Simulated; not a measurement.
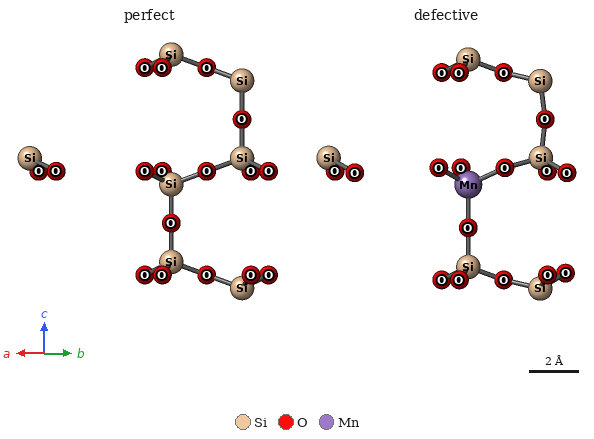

Left: perfect SiO$_{2}$. Right: the same region with one point defect, after relaxing the atoms in a supercell of 36 sites. The picture is a ball-and-stick view of the atoms within 6.0 Å of one point, in a slice 3.4 Å thick across the line of sight, seen along [110].

Method: DFT PBE, scalar-relativistic, plane waves, PAW. (plane-wave cutoff 420 eV; k-point mesh 2 × 2 × 2; occupations gaussian; smearing width 0.01 eV; collinear spin) The cell is small and the k-mesh coarse, so the numbers are rough. The axes drawn are those of the host's conventional cell.

Q: Which defect is it?

A: A silicon atom is replaced by manganese.

The charge state of the cell is 0.

Q: What does the relaxation do around it?

A: In the host the Si atom has 4 O at 1.62 Å; the Mn atom ends with 4 O at 1.76 to 1.80 Å. Of the host's atoms, an oxygen atom moves furthest from its site, by 0.26 Å. The cell's net moment is 3.00 μB. Relaxing the atoms from the host's sites lowers the energy by 1.64 eV. At a tolerance of 0.02 Å the relaxed supercell has space group P3.

Wall time of the runs with 36 atoms in the input, where recorded: PBE single point, 4.9 s; PBE relaxation, 2.6 min. They ran on 4 threads of Arm Neoverse V1. The times give a sense of scale, and aren't a controlled comparison. The machines were shared with other jobs. The program was a development build.
